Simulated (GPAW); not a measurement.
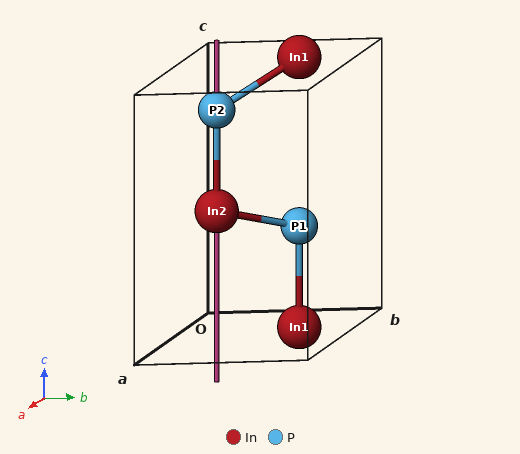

For InP, a cell listed in the Materials Project, as set up for an electronic-structure calculation: the coloured rod is the axis of a symmetry operation of the crystal. Symmetry computed with spglib at a tolerance of 0.002 Å; standard conventional cell.

a = 4.168 Å, b = 4.168 Å, c = 6.840 Å, α = 90.00°, β = 90.00°, γ = 120.00°.

| atom | x | y | z |
| --- | --- | --- | --- |
| In1 | 0.3333 | 0.6667 | 0.0002 |
| In2 | 0.6667 | 0.3333 | 0.5002 |
| P1 | 0.3333 | 0.6667 | 0.3748 |
| P2 | 0.6667 | 0.3333 | 0.8748 |

Take the operation x, y, z → −y+1, x−y, z.

Q: What kind of operation is it, and where does it lie?

A: It is a 3-fold rotation, about the line along [0 0 1] through (2/3, 1/3, 1/2).

Q: Onto which atom does it carry each atom (up to whole multiples of a, b and c)?

A: In1 → In1, In2 → In2, P1 → P1, P2 → P2.

Q: What is the crystal's space group?

A: P6_3mc, No. 186.

Timing: a run of the PBE single point behind this (4 atoms in its input) needed 59 s of wall time on one thread of Arm Neoverse V1. The host was shared, so the time is rough.
